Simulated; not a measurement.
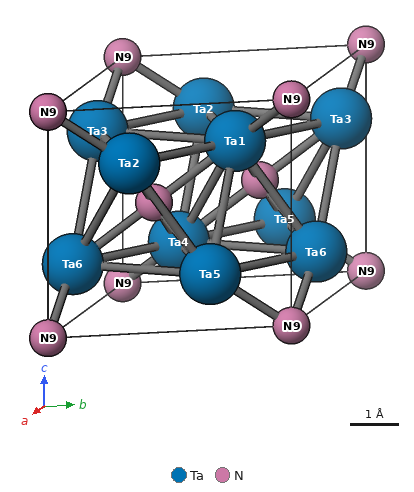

The structure (ball-and-stick view of the cell of the calculation, seen slightly off an axis; atoms are numbered from 1 in the order of the input). An atom can appear more than once, as a periodic image.

# What a change does: single-point calculation on Ta$_{2}$N

System: Ta$_{2}$N (9 atoms in the cell).
Method of run A: DFT r2SCAN, scalar-relativistic, plane waves, PAW, no spin polarisation.

The structure derives from a Materials Project entry. Text and figures count atoms from 1; the logs count them from 0 in places.

## The input, run A
```yaml
crystal:
  lattice:
    - [5.2965720514, 0.0, 0.0]
    - [-2.6482860257, 4.5869659495, 0.0]
    - [0.0, 0.0, 4.9391825701]
  atoms:
    - { symbol: Ta, position: [0.66636167, 0.66636167, 0.75361826] }
    - { symbol: Ta, position: [0.0, 0.33363833, 0.75361826] }
    - { symbol: Ta, position: [0.33363833, 0.0, 0.75361826] }
    - { symbol: Ta, position: [0.33363833, 0.33363833, 0.24638174] }
    - { symbol: Ta, position: [0.0, 0.66636167, 0.24638174] }
    - { symbol: Ta, position: [0.66636167, 0.0, 0.24638174] }
    - { symbol: "N", position: [0.66666667, 0.33333333, 0.5] }
    - { symbol: "N", position: [0.33333333, 0.66666667, 0.5] }
    - { symbol: "N", position: [0.0, 0.0, 0.0] }
basis:
  ecutwfc: 500
kpoints:
  mp_grid: { grid: [6, 6, 4] }
hamiltonian:
  xc: r2scan
scf:
  occupations: { method: gaussian, width: 0.1 }
output:
  forces: true
  stress: true
  eigenvalues: true
```

Launched with:
```bash
dft run input.yaml --threads 2 --pin off --max-ram 5120MiB --backend cpu --events-out ev --progress --plain --runs-dir out
```

Hardware: 2 threads of Arm Neoverse V2, 24 GiB of memory available, shared host.

## Output, shortened to warnings, some set-up lines, iterations and results (run A)
```
Basis set: ecut = 500 eV, 3007 PW (Γ), exchange–correlation on 160×160×160 points (64 copies of the dense FFT grid, shifted against one another)
Symmetry: 12 space group operations
k-points: 24 of 144
Initial density: superposition of atomic densities (neutral atoms: chi_scale 0, normalization atom), corrected by the library's trained network
[...]
SCF iter   1: F=—  HF=-60829.450949 eV  |F-HF|=—  |Δ(HF+E_count)|=         —  Δρ=9.06e-3  dr2=6.25e-2  dr2_τ=4.79e-1  ethr=1.77e-3  ⟨swp⟩=6.9  Hψ=5426  notcnv=0
SCF iter   2: F=—  HF=-60829.705259 eV  |F-HF|=—  |Δ(HF+E_count)|=   2.54e-1  Δρ=6.66e-3  dr2=3.89e-2  dr2_τ=1.69e-3  ethr=6.72e-5  ⟨swp⟩=2.0  Hψ=2690  notcnv=0  defer=63
SCF iter   3: F=—  HF=-60829.715800 eV  |F-HF|=—  |Δ(HF+E_count)|=   1.05e-2  Δρ=4.01e-3  dr2=1.89e-2  dr2_τ=3.92e-3  ethr=4.18e-5  ⟨swp⟩=2.0  Hψ=1860  notcnv=0  defer=63
SCF iter   4: F=—  HF=-60829.712992 eV  |F-HF|=—  |Δ(HF+E_count)|=   2.81e-3  Δρ=2.08e-3  dr2=5.19e-3  dr2_τ=3.12e-4  ethr=2.04e-5  ⟨swp⟩=2.0  Hψ=1570  notcnv=0  defer=63
SCF iter   5: F=—  HF=-60829.712074 eV  |F-HF|=—  |Δ(HF+E_count)|=   9.18e-4  Δρ=3.57e-4  dr2=1.78e-4  dr2_τ=1.06e-5  ethr=5.58e-6  ⟨swp⟩=2.0  Hψ=1813  notcnv=0  defer=63
SCF iter   6: F=—  HF=-60829.712084 eV  |F-HF|=—  |Δ(HF+E_count)|=   1.05e-5  Δρ=5.31e-5  dr2=3.70e-6  dr2_τ=2.02e-7  ethr=1.92e-7  ⟨swp⟩=2.0  Hψ=1821  notcnv=0  defer=63
SCF iter   7: F=—  HF=-60829.712094 eV  |F-HF|=—  |Δ(HF+E_count)|=   1.01e-5  Δρ=1.60e-5  dr2=2.36e-7  dr2_τ=3.73e-8  ethr=3.98e-9  ⟨swp⟩=2.0  Hψ=1827  notcnv=0  defer=64
SCF iter   8: F=-60829.712095 eV  HF=-60829.712095 eV  |F-HF|=1.58e-8  |Δ(HF+E_count)|=   5.27e-8  Δρ=6.06e-6  dr2=4.01e-8  dr2_τ=6.60e-9  ethr=1.08e-10  ⟨swp⟩=12.2  Hψ=5720  …
SCF 1 converged in 8 iterations: F = -60829.712095 eV  dr2 = 4.01e-8
SCF converged after 8 iterations
Free energy (F): -60829.712095 eV
Harris-Foulkes:  -60829.712095 eV  (|F-HF|=1.58e-8)
Internal energy: -60829.702313 eV  (E = F + TS)
E sigma→0 (E₀):  -60829.707204 eV
Entropy (-TS):   -0.009782 eV (-1.087 meV/atom)
Fermi energy:    19.804696 eV
--- Per-component energies (eV) ---
  E_band       = -590.627943
  E_kinetic    = 2605.911824
  E_local      = -3643.438687  (includes V_loc(G=0)·N_el)
  E_nonlocal   = 221.775443
  E_hartree    = 1259.853395
  E_xc         = -1410.649870
  E_vxc        = -1592.041659  (∫ρ·V_xc dr)
  E_paw        = -50925.796962  (= ΣΔE_a)
  E_vpaw       = -783.793959  (= ΣTr[D̂ρ^β])
  E_aug_tail   = 0.000578  (compensation charges beyond the density's cutoff)
  E_vtau       = 81.253945  (kinetic-family band-sum trace: ∫τ·v_τ [+ j·A + Jᵃ·Aᵃ] dr)
  E_ewald      = -8932.731658
  E_core_change = -4.626375  (= ΣΔE_core)
  E_smearing   = -0.009782  (= −TS)
  E_closure    = 0.000000  (closes the sum)
  Σ components = -60829.712095   (vs F -60829.712095, Δ=0.00e0)
--- Forces (eV/Å), atoms counted from 1 ---
  atom   1  Ta     0.01403531     0.02430988    -0.00293689
  atom   2  Ta     0.01403531    -0.02430988    -0.00293689
  atom   3  Ta    -0.02807063    -0.00000000    -0.00293689
  atom   4  Ta    -0.01403531    -0.02430988     0.00293689
  atom   5  Ta    -0.01403531     0.02430988     0.00293689
  atom   6  Ta     0.02807063     0.00000000     0.00293689
  atom   7  N      0.00000000     0.00000000    -0.00000000
  atom   8  N      0.00000000    -0.00000000     0.00000000
  atom   9  N      0.00000000    -0.00000000     0.00000000
  max |Σ_I F_I| component: 2.26e-17 eV/Å
--- Stress (GPa, compression-positive) ---
       -1.107993      -0.000000      -0.000000
       -0.000000      -1.107993       0.000000
       -0.000000       0.000000      -1.608420
  P = ⅓ Tr σ = -1.2748 GPa (-12.748 kbar)
```

For run B the input was changed thus:
```diff
-  mp_grid: { grid: [6, 6, 4] }
+  mp_grid: { grid: [12, 12, 8] }
+  populations: true
```

Predict how the results change.

The free energy of run B is 5.0 meV per atom higher, which measures how much it depends on this numerical setting. The largest force goes from 0.028 to 0.050 eV/Å. The number of SCF iterations is the same. The irreducible k-points go from 24 to 131. On the same kind of shared host run B took about 5.7 times as long.

## Output, shortened to warnings, some set-up lines, iterations and results (run B)
```
Basis set: ecut = 500 eV, 3007 PW (Γ), exchange–correlation on 160×160×160 points (64 copies of the dense FFT grid, shifted against one another)
Symmetry: 12 space group operations
k-points: 131 of 1152
Initial density: superposition of atomic densities (neutral atoms: chi_scale 0, normalization atom), corrected by the library's trained network
[...]
SCF iter   1: F=—  HF=-60829.406672 eV  |F-HF|=—  |Δ(HF+E_count)|=         —  Δρ=9.03e-3  dr2=6.24e-2  dr2_τ=4.78e-1  ethr=1.77e-3  ⟨swp⟩=6.9  Hψ=29727  notcnv=0
SCF iter   2: F=—  HF=-60829.660673 eV  |F-HF|=—  |Δ(HF+E_count)|=   2.54e-1  Δρ=6.65e-3  dr2=3.94e-2  dr2_τ=1.68e-3  ethr=6.71e-5  ⟨swp⟩=2.0  Hψ=14695  notcnv=0  defer=348
SCF iter   3: F=—  HF=-60829.671013 eV  |F-HF|=—  |Δ(HF+E_count)|=   1.03e-2  Δρ=4.08e-3  dr2=1.95e-2  dr2_τ=4.19e-3  ethr=4.23e-5  ⟨swp⟩=2.0  Hψ=10170  notcnv=0  defer=348
SCF iter   4: F=—  HF=-60829.668097 eV  |F-HF|=—  |Δ(HF+E_count)|=   2.92e-3  Δρ=2.10e-3  dr2=5.29e-3  dr2_τ=3.25e-4  ethr=2.09e-5  ⟨swp⟩=2.0  Hψ=8537  notcnv=0  defer=348
SCF iter   5: F=—  HF=-60829.667171 eV  |F-HF|=—  |Δ(HF+E_count)|=   9.26e-4  Δρ=3.51e-4  dr2=1.76e-4  dr2_τ=1.04e-5  ethr=5.69e-6  ⟨swp⟩=2.0  Hψ=9904  notcnv=0  defer=348
SCF iter   6: F=—  HF=-60829.667181 eV  |F-HF|=—  |Δ(HF+E_count)|=   1.00e-5  Δρ=5.62e-5  dr2=4.36e-6  dr2_τ=3.72e-7  ethr=1.89e-7  ⟨swp⟩=2.0  Hψ=9929  notcnv=0  defer=348
SCF iter   7: F=—  HF=-60829.667181 eV  |F-HF|=—  |Δ(HF+E_count)|=   1.05e-7  Δρ=2.05e-5  dr2=3.85e-7  dr2_τ=7.48e-8  ethr=4.69e-9  ⟨swp⟩=2.0  Hψ=9989  notcnv=0  defer=349
SCF iter   8: F=-60829.667182 eV  HF=-60829.667182 eV  |F-HF|=2.22e-9  |Δ(HF+E_count)|=   6.66e-8  Δρ=5.78e-6  dr2=3.32e-8  dr2_τ=3.91e-9  ethr=1.08e-10  ⟨swp⟩=12.4  Hψ=32411 …
SCF 1 converged in 8 iterations: F = -60829.667182 eV  dr2 = 3.32e-8
SCF converged after 8 iterations
Free energy (F): -60829.667182 eV
Harris-Foulkes:  -60829.667182 eV  (|F-HF|=2.22e-9)
Internal energy: -60829.653953 eV  (E = F + TS)
E sigma→0 (E₀):  -60829.660567 eV
Entropy (-TS):   -0.013229 eV (-1.470 meV/atom)
Fermi energy:    19.863364 eV
--- Per-component energies (eV) ---
  E_band       = -590.451147
  E_kinetic    = 2606.011860
  E_local      = -3643.621274  (includes V_loc(G=0)·N_el)
  E_nonlocal   = 221.789785
  E_hartree    = 1259.985122
  E_xc         = -1410.651491
  E_vxc        = -1592.051602  (∫ρ·V_xc dr)
  E_paw        = -50925.810499  (= ΣΔE_a)
  E_vpaw       = -783.808379  (= ΣTr[D̂ρ^β])
  E_aug_tail   = 0.000578  (compensation charges beyond the density's cutoff)
  E_vtau       = 81.259767  (kinetic-family band-sum trace: ∫τ·v_τ [+ j·A + Jᵃ·Aᵃ] dr)
  E_ewald      = -8932.731658
  E_core_change = -4.626375  (= ΣΔE_core)
  E_smearing   = -0.013229  (= −TS)
  E_closure    = 0.000000  (closes the sum)
  Σ components = -60829.667182   (vs F -60829.667182, Δ=0.00e0)
--- Forces (eV/Å), atoms counted from 1 ---
  atom   1  Ta     0.02012462     0.03485686    -0.03002377
  atom   2  Ta     0.02012462    -0.03485686    -0.03002377
  atom   3  Ta    -0.04024924    -0.00000000    -0.03002377
  atom   4  Ta    -0.02012462    -0.03485686     0.03002377
  atom   5  Ta    -0.02012462     0.03485686     0.03002377
  atom   6  Ta     0.04024924     0.00000000     0.03002377
  atom   7  N      0.00000000     0.00000000    -0.00000000
  atom   8  N      0.00000000    -0.00000000     0.00000000
  atom   9  N     -0.00000000    -0.00000000     0.00000000
  max |Σ_I F_I| component: 6.94e-18 eV/Å
--- Stress (GPa, compression-positive) ---
       -1.146861      -0.000000      -0.000000
        0.000000      -1.146861      -0.000000
       -0.000000       0.000000      -1.319940
  P = ⅓ Tr σ = -1.2046 GPa (-12.046 kbar)
--- Löwdin populations: 9 sites ---
  site symbol       q [e]
     0     Ta     12.5553
     1     Ta     12.5553
     2     Ta     12.5553
     3     Ta     12.5553
     4     Ta     12.5553
     5     Ta     12.5553
     6      N      5.6790
     7      N      5.6790
     8      N      5.6441
  spilling = 0.007164 (of n_electrons = 93.000000)
```

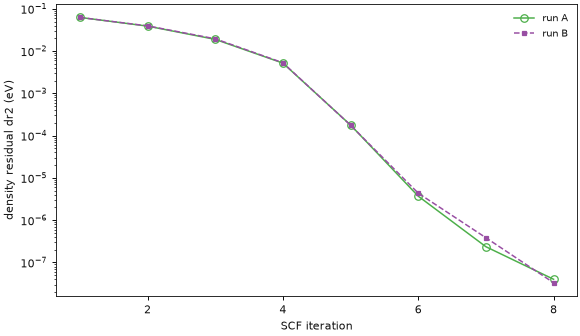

Convergence of the two runs: density residual dr2 against the SCF iteration. Run A takes 8 iterations in all, and run B takes 8.

## The two runs side by side

```csv
quantity,run A,run B
outcome,converged,converged
free energy per atom (eV),−6758.8569,−6758.8519
"energy per atom, smearing taken to zero (eV)",−6758.8564,−6758.8512
gap on the mesh (eV),0.00,0.00
pressure (GPa),−1.27,−1.20
largest force (eV/Å),0.028,0.050
SCF iterations,8,8
irreducible k-points,24,131
plane waves at Γ,3007,3007
wall time (shared host),9.9 s,57 s
```

For both runs: Spin–orbit coupling is left out, which matters for Ta. The cell holds an odd number of electrons but the run has no spin polarisation.
